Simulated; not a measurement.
# InSb: a failed or faulty run and its cure

System: InSb (Pmm2, 2 atoms in the cell).
Method of the first run: DFT, PBE, plane waves, PAW, PAW set soft_1, no spin polarisation.

The structure derives from a Materials Project entry. Some settings of this run were made unusual or wrong on purpose. Text and figures count atoms from 1; the logs count them from 0 in places.

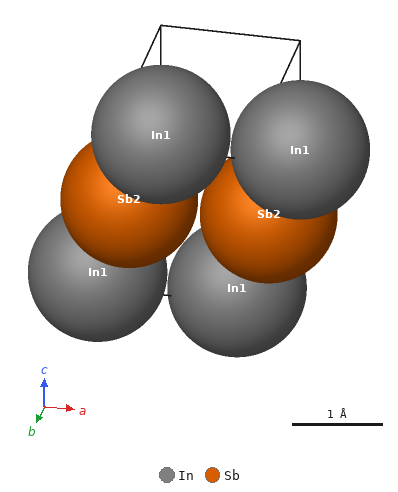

The structure (spheres-only view of the cell of the calculation, seen at an oblique angle; atoms are numbered from 1 in the order of the input). An atom can appear more than once, as a periodic image.

### Input file, the first run
```yaml
crystal:
  lattice:
    - [1.59079862, 0.0, 0.0]
    - [0.0, 3.20833522, 0.0]
    - [0.0, 0.0, 1.59077675]
  atoms:
    - { symbol: In, position: [0.0, 0.0, 0.1241832772] }
    - { symbol: Sb, position: [0.0, 0.5, 0.1581702433] }
basis:
  ecutwfc: 420
kpoints:
  mp_grid: { grid: [14, 8, 14] }
hamiltonian:
  xc: pbe
  pseudopotentials: { kind: paw, paw: { folder: soft_1 } }
scf:
  occupations: { method: gaussian, width: 0.15 }
  max_iter: 50
output:
  forces: true
  eigenvalues: true
  stress: true
```

Command:
```bash
dft run input.yaml --threads 2 --pin off --max-ram 4096MiB --backend cpu --events-out ev --progress --plain --runs-dir out
```

Hardware: 2 threads of Arm Neoverse V1, 24 GiB of memory available, shared host.

### Output, shortened to warnings, some set-up lines, iterations and results (the first run)
```
Basis set: ecut = 420 eV, 151 PW (Γ), exchange–correlation on 24×48×24 points (8 copies of the dense FFT grid, shifted against one another)
Symmetry: 4 space group operations
k-points: 320 of 1568 (time reversal used)
Initial density: superposition of atomic densities (chi_scale 0.1, normalization cell, long waves kept (reshape's long-wave potential 0.00 eV rms))
[...]
SCF iter   1: F=—  HF=-11877.733429 eV  |F-HF|=—  |Δ(HF+E_count)|=         —  Δρ=2.85e-1  dr2=4.46e0  ethr=3.10e-3  ⟨swp⟩=22.8  Hψ=83058  notcnv=0  defer=8
SCF iter   2: F=—  HF=-11879.538569 eV  |F-HF|=—  |Δ(HF+E_count)|=    1.81e0  Δρ=1.65e-1  dr2=1.59e0  ethr=3.10e-3  ⟨swp⟩=9.9  Hψ=29315  notcnv=0  defer=122
SCF iter   3: F=—  HF=-11880.638309 eV  |F-HF|=—  |Δ(HF+E_count)|=    1.10e0  Δρ=6.30e-2  dr2=5.99e-1  ethr=3.10e-3  ⟨swp⟩=12.4  Hψ=30008  notcnv=0  defer=199
SCF iter   4: F=—  HF=-11880.558462 eV  |F-HF|=—  |Δ(HF+E_count)|=   7.98e-2  Δρ=3.37e-2  dr2=1.91e-1  ethr=2.14e-3  ⟨swp⟩=9.2  Hψ=20305  notcnv=0  defer=157
SCF iter   5: F=—  HF=-11880.529820 eV  |F-HF|=—  |Δ(HF+E_count)|=   2.86e-2  Δρ=1.46e-2  dr2=3.86e-2  ethr=6.81e-4  ⟨swp⟩=5.3  Hψ=14640  notcnv=0  defer=70
SCF iter   6: F=—  HF=-11880.525780 eV  |F-HF|=—  |Δ(HF+E_count)|=   4.04e-3  Δρ=3.09e-3  dr2=1.66e-3  ethr=1.38e-4  ⟨swp⟩=5.5  Hψ=16372  notcnv=0  defer=61
SCF iter   7: F=—  HF=-11880.526181 eV  |F-HF|=—  |Δ(HF+E_count)|=   4.01e-4  Δρ=4.19e-4  dr2=1.12e-5  ethr=5.94e-6  ⟨swp⟩=5.9  Hψ=20335  notcnv=0  defer=47
SCF iter   8: F=—  HF=-11880.526231 eV  |F-HF|=—  |Δ(HF+E_count)|=   5.05e-5  Δρ=1.02e-4  dr2=1.54e-6  ethr=4.00e-8  ⟨swp⟩=8.3  Hψ=30273  notcnv=1  defer=46
SCF iter   9: F=-11880.526232 eV  HF=-11880.526232 eV  |F-HF|=5.98e-8  |Δ(HF+E_count)|=   2.93e-7  Δρ=2.11e-5  dr2=6.79e-8  ethr=3.57e-10  ⟨swp⟩=43.6  Hψ=155870  notcnv=0
SCF 1 converged in 9 iterations: F = -11880.526232 eV  dr2 = 6.79e-8
  Residual-converged pass: ⟨swp⟩=1.0  Hψ=7053  notcnv=0  max |occ|·‖R‖ = 4.7e-6 eV (tolerance 6.7e-6 eV)  dr2=6.79e-8  dr2_onsite=1.60e-8  max |Δocc| = 2.2e-7
SCF converged after 9 iterations
Free energy (F): -11880.526232 eV
Harris-Foulkes:  -11880.526232 eV  (|F-HF|=5.98e-8)
Internal energy: -11880.519955 eV  (E = F + TS)
E sigma→0 (E₀):  -11880.523093 eV
Entropy (-TS):   -0.006277 eV (-3.138 meV/atom)
Fermi energy:    87.895565 eV
--- Per-component energies (eV) ---
  E_band       = 1546.715624
  E_kinetic    = 651.838020
  E_local      = 481.982230  (includes V_loc(G=0)·N_el)
  E_nonlocal   = 889.419524
  E_hartree    = 248.318995
  E_xc         = -302.706273
  E_vxc        = -254.457888  (∫ρ·V_xc dr)
  E_paw        = -8822.595704  (= ΣΔE_a)
  E_vpaw       = -718.704262  (= ΣTr[D̂ρ^β])
  E_aug_tail   = 0.000218  (compensation charges beyond the density's cutoff)
  E_ewald      = -5026.776965
  E_smearing   = -0.006277  (= −TS)
  E_closure    = -0.000000  (closes the sum)
  Σ components = -11880.526232   (vs F -11880.526232, Δ=0.00e0)
--- Forces (eV/Å), atoms counted from 1 ---
  atom   1  In     0.00000000     0.00000000    -1.27469709
  atom   2  Sb     0.00000000     0.00000000     1.27469964
  max |Σ_I F_I| component: 2.54e-6 eV/Å
--- Stress (GPa, compression-positive) ---
     6569.966927       0.000000       0.000000
        0.000000    6323.720793       0.000000
        0.000000       0.000000    6580.069715
  P = ⅓ Tr σ = 6491.2525 GPa (64912.525 kbar)
```

**Diagnose this run and give a change of the input that cures it.**

This input holds a deliberate fault: a lattice far too small (`crystal.lattice`). The atoms are squeezed together and the pressure is enormous. The program still converged; that alone doesn't make its numbers results for the intended system.

A run of the same system that converges differs from this input as follows (lines with − go, lines with + come):
```diff
-    - [1.59079862, 0.0, 0.0]
-    - [0.0, 3.20833522, 0.0]
-    - [0.0, 0.0, 1.59077675]
+    - [3.006174911, 0.0, 0.0]
+    - [0.0, 6.0628772924, 0.0]
+    - [0.0, 0.0, 3.0061335871]
-    - { symbol: Sb, position: [0.0, 0.5, 0.1581702433] }
+    - { symbol: Sb, position: [0.0, 0.5, 0.1419934831] }
-  max_iter: 50
```

### Output, shortened to warnings, some set-up lines, iterations and results (the second run)
```
Basis set: ecut = 420 eV, 1045 PW (Γ), exchange–correlation on 48×90×48 points (8 copies of the dense FFT grid, shifted against one another)
Symmetry: 4 space group operations
k-points: 320 of 1568 (time reversal used)
Initial density: superposition of atomic densities (chi_scale 0.1, normalization cell, long waves kept (reshape's long-wave potential 0.05 eV rms))
[...]
SCF iter   1: F=—  HF=-12082.584922 eV  |F-HF|=—  |Δ(HF+E_count)|=         —  Δρ=2.40e-2  dr2=1.51e0  ethr=3.10e-3  ⟨swp⟩=5.8  Hψ=29307  notcnv=0
SCF iter   2: F=—  HF=-12082.405056 eV  |F-HF|=—  |Δ(HF+E_count)|=   1.80e-1  Δρ=1.48e-2  dr2=6.20e-1  ethr=3.10e-3  ⟨swp⟩=2.0  Hψ=9050  notcnv=0  defer=18
SCF iter   3: F=—  HF=-12082.295296 eV  |F-HF|=—  |Δ(HF+E_count)|=   1.10e-1  Δρ=2.24e-3  dr2=3.16e-3  ethr=2.22e-3  ⟨swp⟩=2.5  Hψ=7816  notcnv=0  defer=37
SCF iter   4: F=—  HF=-12082.296790 eV  |F-HF|=—  |Δ(HF+E_count)|=   1.49e-3  Δρ=1.22e-3  dr2=1.05e-3  ethr=1.13e-5  ⟨swp⟩=2.3  Hψ=10723  notcnv=0  defer=36
SCF iter   5: F=—  HF=-12082.297129 eV  |F-HF|=—  |Δ(HF+E_count)|=   3.40e-4  Δρ=3.43e-4  dr2=1.48e-4  ethr=3.74e-6  ⟨swp⟩=2.2  Hψ=7611  notcnv=0  defer=36
SCF iter   6: F=—  HF=-12082.297136 eV  |F-HF|=—  |Δ(HF+E_count)|=   6.85e-6  Δρ=8.71e-5  dr2=9.93e-6  ethr=5.30e-7  ⟨swp⟩=2.5  Hψ=8632  notcnv=0  defer=36
SCF iter   7: F=—  HF=-12082.297136 eV  |F-HF|=—  |Δ(HF+E_count)|=   2.01e-7  Δρ=2.34e-5  dr2=3.33e-7  ethr=3.55e-8  ⟨swp⟩=2.3  Hψ=8013  notcnv=0  defer=36
SCF iter   8: F=-12082.297136 eV  HF=-12082.297136 eV  |F-HF|=3.64e-11  |Δ(HF+E_count)|=   7.17e-8  Δρ=4.66e-6  dr2=2.15e-8  ethr=3.57e-10  ⟨swp⟩=7.2  Hψ=28112  notcnv=0
SCF 1 converged in 8 iterations: F = -12082.297136 eV  dr2 = 2.15e-8
SCF converged after 8 iterations
Free energy (F): -12082.297136 eV
Harris-Foulkes:  -12082.297136 eV  (|F-HF|=3.64e-11)
Internal energy: -12082.284151 eV  (E = F + TS)
E sigma→0 (E₀):  -12082.290644 eV
Entropy (-TS):   -0.012985 eV (-6.492 meV/atom)
Fermi energy:    10.496051 eV
--- Per-component energies (eV) ---
  E_band       = -179.947246
  E_kinetic    = 381.091897
  E_local      = -2587.203647  (includes V_loc(G=0)·N_el)
  E_nonlocal   = 716.412327
  E_hartree    = 1061.272251
  E_xc         = -242.878741
  E_vxc        = -181.470408  (∫ρ·V_xc dr)
  E_paw        = -8751.044427  (= ΣΔE_a)
  E_vpaw       = -631.318312  (= ΣTr[D̂ρ^β])
  E_aug_tail   = 0.000273  (compensation charges beyond the density's cutoff)
  E_ewald      = -2659.934085
  E_smearing   = -0.012985  (= −TS)
  E_closure    = -0.000000  (closes the sum)
  Σ components = -12082.297136   (vs F -12082.297136, Δ=0.00e0)
--- Forces (eV/Å), atoms counted from 1 ---
  atom   1  In     0.00000000     0.00000000    -0.00057978
  atom   2  Sb     0.00000000     0.00000000     0.00057932
  max |Σ_I F_I| component: 4.68e-7 eV/Å
--- Stress (GPa, compression-positive) ---
        4.628320       0.000000       0.000000
        0.000000       3.988880       0.000000
        0.000000       0.000000       4.640993
  P = ⅓ Tr σ = 4.4194 GPa (44.194 kbar)
```

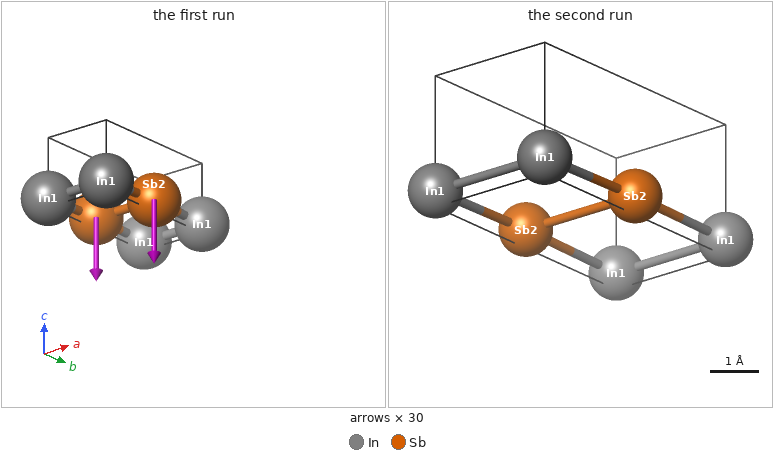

The two input geometries at one scale (ball-and-stick view of the cell of the calculation, seen at an oblique angle). The pink arrows on the first give the shifts of the atoms relative to the cell, magnified 30 times. The largest move relative to the cell is that of Sb2, 0.049 Å. In stays in place. The volume changes by +574.8 %, with a = c 1.591 → 3.006 Å (+89.0 %), b 3.208 → 6.063 Å (+89.0 %). Among the contacts that change: Sb2–Sb2 3.208 → 6.063 Å, In1–Sb2 1.605 → 3.032 Å, In1–In1 1.591 → 3.006 Å.

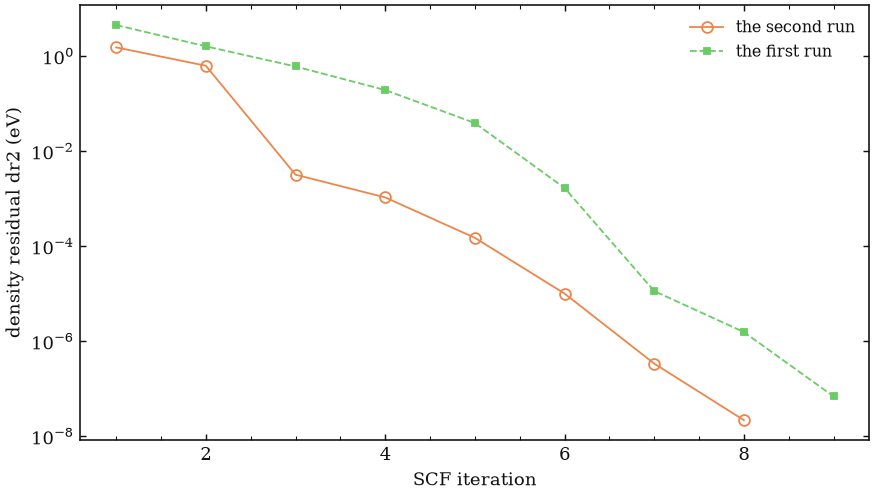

Convergence of the two runs: density residual dr2 against the SCF iteration. The second run takes 8 iterations in all, and the first run takes 9.

### The two runs side by side

```tsv
quantity	the first run	the second run
outcome	converged	converged
free energy per atom (eV)	−5940.2631	−6041.1486
energy per atom, smearing taken to zero (eV)	−5940.2615	−6041.1453
gap on the mesh (eV)	0.00	0.00
pressure (GPa)	6491.25	4.42
volume per atom (Å³)	4.06	27.40
largest force (eV/Å)	1.275	0.001
SCF iterations	9	8
irreducible k-points	320	320
plane waves at Γ	151	1045
wall time (shared host)	13 s	16 s
```

With the same functional and potentials, the second run lies 100885.5 meV per atom lower. The pressure goes from 6491.25 to 4.42 GPa. The largest force goes from 1.275 to 0.001 eV/Å. The volume per atom goes from 4.06 to 27.40 Å³. The SCF takes 8 iterations against 9. The plane waves at Γ go from 151 to 1045.
